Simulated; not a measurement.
ZrSnTe: geometry relaxation (part 2 of 2)

Continued. System: ZrSnTe (6 atoms in the cell). Method: DFT PBE, spin-orbit coupling, plane waves, PAW; cutoff 420 eV, 8×8×4 k-mesh, Gaussian smearing of 0.05 eV. The structure derives from a Materials Project entry. It belongs to a series of runs on one base structure; here: volume × 1.040.

Geometry of the input (Å; fractional positions):
```
4.1587  0.0000  0.0000
0.0000  4.1587  0.0000
0.0000  0.0000  8.9145
Sn 0.0000  0.0000  0.0000
Sn 0.5000  0.5000  0.0000
Te 0.5000  0.0000  0.6195
Te 0.0000  0.5000  0.3805
Zr 0.5000  0.0000  0.2635
Zr 0.0000  0.5000  0.7365
```

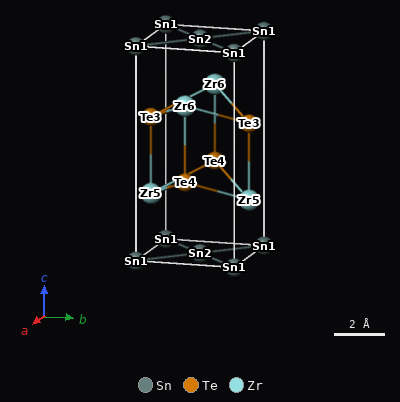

**Figure 1.** The geometry at step 3 of the log (ball-and-stick view of the cell of the calculation, seen slightly off an axis; atoms are numbered from 1 in the order of the input).

```
basis re-selected at this cell: Δ(F+E_penalty+E_count) = +7.658e-7 eV, ΔP = +0.000 GPa vs the last step (what re-selecting the basis moved, of the pressure what is left beyond the Pulay correction that the steps carried, after the strain that the cell walked since its last selection, with what the two solves' SCF thresholds leave and, on support functions, any second-order correction that the steps lacked; it is no measure of the basis error at this ecutwfc). This SCF's stress stands 2.68e-3 GPa from its target on what of the cell is left free (relax.cell.stress_tol is 1.00e-1 GPa) and its largest allowed force component is 1.99e-3 eV/Å (relax.f_tol is 1.00e-2 eV/Å): within both
SCF converged after 3 iterations
Magnetization: |M| = 0.0000 μB,  M = (+0.0000, +0.0000, +0.0000) μB
Absolute magnetization: 0.0000 μB (∫|m|)
  site 0: m = (+0.0000, +0.0000, +0.0000) μB, |m| = 0.0000 μB  (R = 1.21 Å)
  site 1: m = (+0.0000, +0.0000, +0.0000) μB, |m| = 0.0000 μB  (R = 1.21 Å)
  site 2: m = (+0.0000, +0.0000, +0.0000) μB, |m| = 0.0000 μB  (R = 1.29 Å)
  site 3: m = (+0.0000, +0.0000, +0.0000) μB, |m| = 0.0000 μB  (R = 1.29 Å)
  site 4: m = (+0.0000, +0.0000, +0.0000) μB, |m| = 0.0000 μB  (R = 1.29 Å)
  site 5: m = (+0.0000, +0.0000, +0.0000) μB, |m| = 0.0000 μB  (R = 1.29 Å)
Free energy (F): -34391.474871 eV
Harris-Foulkes:  -34391.474871 eV  (|F-HF|=7.28e-12)
Internal energy: -34391.471447 eV  (E = F + TS)
E sigma→0 (E₀):  -34391.473159 eV
Entropy (-TS):   -0.003424 eV (-0.571 meV/atom)
Fermi energy:    12.651405 eV
--- Per-component energies (eV) ---
  E_band       = -780.350744
  E_kinetic    = 1398.801165
  E_local      = -5037.370067  (includes V_loc(G=0)·N_el)
  E_nonlocal   = -522.391700
  E_hartree    = 2901.684458
  E_xc         = -1336.899682
  E_vxc        = -782.197348  (∫ρ·V_xc dr)
  E_paw        = -23522.709526  (= ΣΔE_a)
  E_vpaw       = -1640.561363  (= ΣTr[D̂ρ^β])
  E_aug_tail   = -0.000356  (compensation charges beyond the density's cutoff)
  E_ewald      = -8272.585739
  E_smearing   = -0.003424  (= −TS)
  E_closure    = 0.000000  (closes the sum)
  Σ components = -34391.474871   (vs F -34391.474871, Δ=0.00e0)
--- Forces (eV/Å), atoms counted from 1 ---
  atom   1  Sn     0.00000000     0.00000000     0.00000000
  atom   2  Sn    -0.00000000     0.00000000     0.00000000
  atom   3  Te     0.00000000     0.00000000     0.00079944
  atom   4  Te    -0.00000000     0.00000000    -0.00079944
  atom   5  Zr    -0.00000000     0.00000000    -0.00199188
  atom   6  Zr     0.00000000     0.00000000     0.00199188
  max |Σ_I F_I| component: 1.30e-18 eV/Å
--- Stress (GPa, compression-positive) ---
       -2.937286      -0.000000      -0.000000
       -0.000000      -2.937286      -0.000000
       -0.000000      -0.000000      -2.933263
  P = ⅓ Tr σ = -2.9359 GPa (-29.359 kbar)
--- Band table (eV; the first three rows and the last of 45) ---
  k-point 0: bands = ["-37.3227", "-37.3227", "-37.3225", "-37.3225", "-25.4269", "-25.4269", "-25.4242", "-25.4242", "-25.4138", "-25.4138", "-25.4112", "-25.4112", "-23.9663", "-23.9663", "-23.9636", "-23.9636", "-23.9545", "-23.9545", "-23.9484", "-23.9484", "-23.9475", "-23.9475", "-23.9475", "-23.9475", "-16.5325", "-16.5325", "-16.5294", "-16.5294", "-14.7874", "-14.7874", "-14.7872", "-14.7872", "-14.7500", "-14.7500", "-14.7417", "-14.7417", "-9.5286", "-9.5286", "-9.3941", "-9.3941", "-9.3352", "-9.3352", "-9.3188", "-9.3188", "-8.4691", "-8.4691", "-8.4373", "-8.4373", "-8.3247", "-8.3247", "-8.2150", "-8.2150", "-8.1990", "-8.1990", "-8.1569", "-8.1569", "-0.1049", "-0.1049", "1.4055", "1.4055", "2.2421", "2.2421", "8.2009", "8.2009", "8.2245", "8.2245", "9.2557", "9.2557", "9.3290", "9.3290", "9.6964", "9.6964", "10.0979", "10.0979", "10.3682", "10.3682", "10.9326", "10.9326", "11.0750", "11.0750", "11.7168", "11.7168", "12.2088", "12.2088", "12.6380", "12.6380", "12.7685", "12.7685", "13.1879", "13.1879", "13.2599", "13.2599", "13.3418", "13.3418", "13.4665", "13.4665", "14.8183", "14.8183", "15.5419", "15.5419", "15.5633", "15.5633"]
  k-point 1: bands = ["-37.3226", "-37.3226", "-37.3225", "-37.3225", "-25.4269", "-25.4269", "-25.4242", "-25.4242", "-25.4137", "-25.4137", "-25.4112", "-25.4112", "-23.9663", "-23.9663", "-23.9636", "-23.9636", "-23.9545", "-23.9545", "-23.9484", "-23.9484", "-23.9475", "-23.9475", "-23.9475", "-23.9475", "-16.5324", "-16.5324", "-16.5295", "-16.5295", "-14.7882", "-14.7882", "-14.7864", "-14.7864", "-14.7494", "-14.7494", "-14.7424", "-14.7424", "-9.5286", "-9.5286", "-9.3941", "-9.3941", "-9.3352", "-9.3352", "-9.3188", "-9.3188", "-8.4690", "-8.4690", "-8.4373", "-8.4373", "-8.3247", "-8.3247", "-8.2150", "-8.2150", "-8.1990", "-8.1990", "-8.1569", "-8.1569", "-0.0712", "-0.0712", "1.2671", "1.2671", "2.3662", "2.3662", "7.6085", "7.6085", "9.0470", "9.0470", "9.2708", "9.2708", "9.3821", "9.3821", "9.7167", "9.7167", "10.0572", "10.0572", "10.3524", "10.3524", "10.8454", "10.8454", "11.0134", "11.0134", "11.6410", "11.6410", "11.7372", "11.7372", "12.8055", "12.8055", "12.9291", "12.9291", "13.1911", "13.1911", "13.2594", "13.2594", "13.4407", "13.4407", "13.5728", "13.5728", "14.7581", "14.7581", "15.3228", "15.3228", "15.3526", "15.3526"]
  k-point 2: bands = ["-37.3226", "-37.3226", "-37.3226", "-37.3226", "-25.4269", "-25.4269", "-25.4242", "-25.4242", "-25.4137", "-25.4137", "-25.4112", "-25.4112", "-23.9663", "-23.9663", "-23.9636", "-23.9636", "-23.9545", "-23.9545", "-23.9484", "-23.9484", "-23.9475", "-23.9475", "-23.9475", "-23.9475", "-16.5322", "-16.5322", "-16.5297", "-16.5297", "-14.7885", "-14.7885", "-14.7861", "-14.7861", "-14.7486", "-14.7486", "-14.7432", "-14.7432", "-9.5286", "-9.5286", "-9.3941", "-9.3941", "-9.3352", "-9.3352", "-9.3188", "-9.3188", "-8.4690", "-8.4690", "-8.4373", "-8.4373", "-8.3247", "-8.3247", "-8.2150", "-8.2150", "-8.1990", "-8.1990", "-8.1569", "-8.1569", "-0.0337", "-0.0337", "1.1475", "1.1475", "2.4681", "2.4681", "7.3868", "7.3868", "9.2640", "9.2640", "9.2868", "9.2868", "9.7422", "9.7422", "10.0119", "10.0119", "10.1798", "10.1798", "10.2957", "10.2957", "10.3424", "10.3424", "10.7664", "10.7664", "11.2792", "11.2792", "11.7568", "11.7568", "12.9747", "12.9747", "13.1376", "13.1376", "13.1974", "13.1974", "13.2571", "13.2571", "13.5691", "13.5691", "13.7036", "13.7036", "14.6234", "14.6234", "15.0941", "15.0941", "15.1284", "15.1284"]
  k-point 44: bands = ["-37.3198", "-37.3198", "-37.3198", "-37.3198", "-25.4247", "-25.4247", "-25.4247", "-25.4247", "-25.4123", "-25.4123", "-25.4123", "-25.4123", "-23.9637", "-23.9637", "-23.9637", "-23.9637", "-23.9526", "-23.9526", "-23.9526", "-23.9526", "-23.9457", "-23.9457", "-23.9457", "-23.9457", "-16.5480", "-16.5480", "-16.5480", "-16.5480", "-14.8241", "-14.8241", "-14.8241", "-14.8241", "-14.7513", "-14.7513", "-14.7513", "-14.7513", "-9.4405", "-9.4405", "-9.4405", "-9.4405", "-9.3071", "-9.3071", "-9.3071", "-9.3071", "-8.4447", "-8.4447", "-8.4447", "-8.4447", "-8.2971", "-8.2971", "-8.2971", "-8.2971", "-8.1882", "-8.1882", "-8.1882", "-8.1882", "1.3464", "1.3464", "1.3464", "1.3464", "5.6539", "5.6539", "5.6539", "5.6539", "7.3478", "7.3478", "7.3478", "7.3478", "7.5096", "7.5096", "7.5096", "7.5096", "9.5995", "9.5995", "9.5995", "9.5995", "9.9914", "9.9914", "9.9914", "9.9914", "10.6410", "10.6410", "10.6410", "10.6410", "13.7361", "13.7361", "13.7361", "13.7361", "14.2495", "14.2495", "14.2495", "14.2495", "14.3623", "14.3623", "14.3623", "14.3623", "14.7913", "14.7913", "14.7913", "14.7913", "15.7456", "15.7456"]
--- Relaxed structure (3 steps of the walk, 2 accepted, 1 SCFs on fresh bases) ---
  F+E_penalty+E_count = -34391.47487150 eV   max|allowed force component| = 1.992e-3 eV/Å   (the final SCF, on the basis selected at the relaxed cell)
  cell:  # Å, volume = 154.1721 Å³
    - [4.158527963934746, 1.1669421860057018e-36, 0.0]
    - [1.1669421860057018e-36, 4.158527963934746, 0.0]
    - [0.0, 0.0, 8.91510422720684]
  atoms:
    - { symbol: Sn, position: [-4.4990271861254576e-38, -1.4133069694634945e-39, 2.1604434765185307e-35] }
    - { symbol: Sn, position: [0.5, 0.5, 2.1604434765185307e-35] }
    - { symbol: Te, position: [0.5, 1.4133069694634839e-39, 0.619796740870302] }
    - { symbol: Te, position: [4.5461374184409087e-38, 0.5, 0.38020325912969805] }
    - { symbol: Zr, position: [0.5, -1.4133069694635048e-39, 0.263133681136241] }
    - { symbol: Zr, position: [-1.1777558078862574e-39, 0.5, 0.7368663188637592] }
--- Löwdin populations: 6 sites ---
  site symbol       q [e]
     0     Sn     14.1280
     1     Sn     14.1280
     2     Te     16.1175
     3     Te     16.1175
     4     Zr     11.6168
     5     Zr     11.6168
  spilling = 0.003279 (of n_electrons = 84.000000)
```

### File populations.tsv
```
# site	symbol	l	j	q
# orbitals = lowdin
# n_electrons = 84.000000
# spilling = 0.003279
0	Sn	0_5S	0.5	1.391435
0	Sn	1_5P	0.5	0.967543
0	Sn	1_5P	1.5	1.779748
0	Sn	2_4D	1.5	3.995886
0	Sn	2_4D	2.5	5.993414
1	Sn	0_5S	0.5	1.391435
1	Sn	1_5P	0.5	0.967543
1	Sn	1_5P	1.5	1.779748
1	Sn	2_4D	1.5	3.995886
1	Sn	2_4D	2.5	5.993414
2	Te	0_5S	0.5	1.771604
2	Te	1_5P	0.5	1.519463
2	Te	1_5P	1.5	2.828532
2	Te	2_4D	1.5	3.999205
2	Te	2_4D	2.5	5.998702
3	Te	0_5S	0.5	1.771604
3	Te	1_5P	0.5	1.519463
3	Te	1_5P	1.5	2.828532
3	Te	2_4D	1.5	3.999205
3	Te	2_4D	2.5	5.998702
4	Zr	0_4S	0.5	1.969803
4	Zr	0_5S	0.5	0.524304
4	Zr	1_4P	0.5	1.997293
4	Zr	1_4P	1.5	3.993984
4	Zr	2_4D	1.5	1.313514
4	Zr	2_4D	2.5	1.817858
5	Zr	0_4S	0.5	1.969803
5	Zr	0_5S	0.5	0.524304
5	Zr	1_4P	0.5	1.997293
5	Zr	1_4P	1.5	3.993984
5	Zr	2_4D	1.5	1.313514
5	Zr	2_4D	2.5	1.817858
```

### Trajectory as extended XYZ (Å, eV, eV/Å), 4 frames, from step=1 to step=4
```
6
Lattice="4.1587 0.0000 0.0000 0.0000 4.1587 0.0000 0.0000 0.0000 8.9145" Properties=species:S:1:pos:R:3:forces:R:3 step=1 energy=-34391.47472 pressure_GPa=-2.95
Sn    0.0000    0.0000    0.0000    0.0000   0.0000   0.0000
Sn    2.0793    2.0793    0.0000    0.0000   0.0000   0.0000
Te    2.0793    0.0000    5.5225    0.0000   0.0000   0.0151
Te    0.0000    2.0793    3.3921    0.0000   0.0000  -0.0151
Zr    2.0793    0.0000    2.3493    0.0000   0.0000  -0.0302
Zr    0.0000    2.0793    6.5653    0.0000   0.0000   0.0302
6
Lattice="4.1596 0.0000 0.0000 0.0000 4.1596 0.0000 0.0000 0.0000 8.9106" Properties=species:S:1:pos:R:3:forces:R:3 step=2 energy=-34391.47471 pressure_GPa=-2.92 accepted=F
Sn    0.0000    0.0000    0.0000    0.0000   0.0000   0.0000
Sn    2.0798    2.0798    0.0000    0.0000   0.0000   0.0000
Te    2.0798    0.0000    5.5244    0.0000   0.0000  -0.0049
Te    0.0000    2.0798    3.3861    0.0000   0.0000   0.0049
Zr    2.0798    0.0000    2.3408    0.0000   0.0000   0.0341
Zr    0.0000    2.0798    6.5698    0.0000   0.0000  -0.0341
6
Lattice="4.1585 0.0000 0.0000 0.0000 4.1585 0.0000 0.0000 0.0000 8.9151" Properties=species:S:1:pos:R:3:forces:R:3 step=3 energy=-34391.47487 pressure_GPa=-2.94
Sn    0.0000    0.0000    0.0000    0.0000   0.0000   0.0000
Sn    2.0793    2.0793    0.0000    0.0000   0.0000   0.0000
Te    2.0793    0.0000    5.5256    0.0000   0.0000   0.0008
Te    0.0000    2.0793    3.3896    0.0000   0.0000  -0.0008
Zr    2.0793    0.0000    2.3459    0.0000   0.0000  -0.0020
Zr    0.0000    2.0793    6.5692    0.0000   0.0000   0.0020
6
Lattice="4.1585 0.0000 0.0000 0.0000 4.1585 0.0000 0.0000 0.0000 8.9151" Properties=species:S:1:pos:R:3:forces:R:3 step=4 energy=-34391.47487 pressure_GPa=-2.94
Sn    0.0000    0.0000    0.0000    0.0000   0.0000   0.0000
Sn    2.0793    2.0793    0.0000    0.0000   0.0000   0.0000
Te    2.0793    0.0000    5.5256    0.0000   0.0000   0.0008
Te    0.0000    2.0793    3.3896    0.0000   0.0000  -0.0008
Zr    2.0793    0.0000    2.3459    0.0000   0.0000  -0.0020
Zr    0.0000    2.0793    6.5692    0.0000   0.0000   0.0020
```

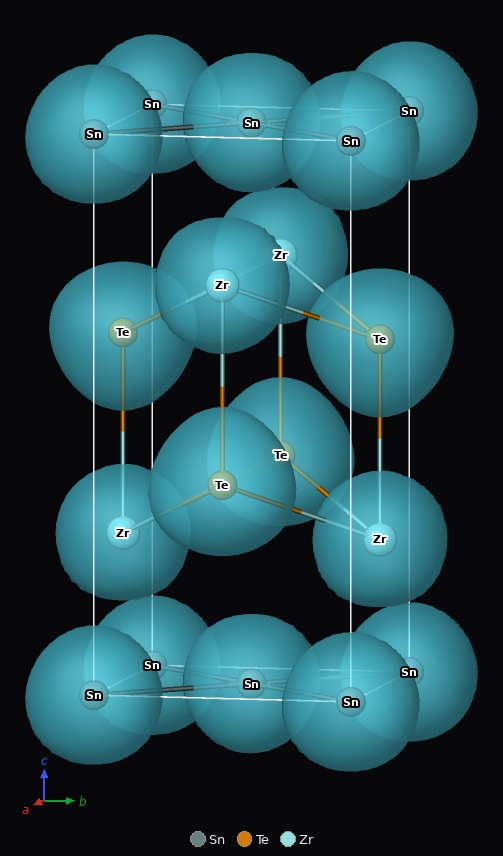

**Figure 2.** Isosurface of the valence charge density (pseudo) at 0.4 e/Å³ (cyan), seen slightly off an axis. Sticks mark near contacts. The outline is the cell set on symmetry axes. At this value the density breaks into separate islands; it holds about 75 % of the electrons treated as valence (semicore included). It is pinched off along the Sn–Sn (2.94 Å), Zr–Te (3.12 Å) and Zr–Te (3.18 Å) contacts. On the grid the lowest density along these lines, outside the cores, is 0.27 e/Å³ (Sn–Sn, 2.94 Å), 0.21 e/Å³ (Zr–Te, 3.12 Å) and 0.2 e/Å³ (Zr–Te, 3.18 Å). The fields are those of the smooth PAW valence density.

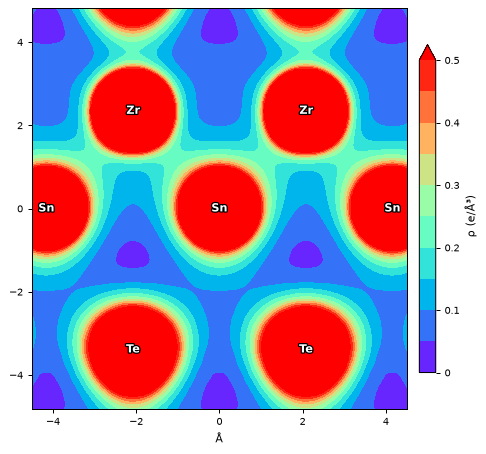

**Figure 3.** Valence charge density (pseudo) on the (010) plane of the conventional cell. Away from the nuclei the density in this plane falls to 0.04 e/Å³ at its lowest.

Time and hardware: the PBE fixed-volume relaxation with spin-orbit coupling behind this (6 atoms in its input) took 3.1 min of wall time on 4 threads of Arm Neoverse V2, with a peak memory of 1.9 GiB. The command was `dft run input.yaml --threads 4 --pin off --max-ram 7168MiB --backend cpu --events-out ev --progress --plain --runs-dir out`. The host was shared with other jobs. The program was a development build.
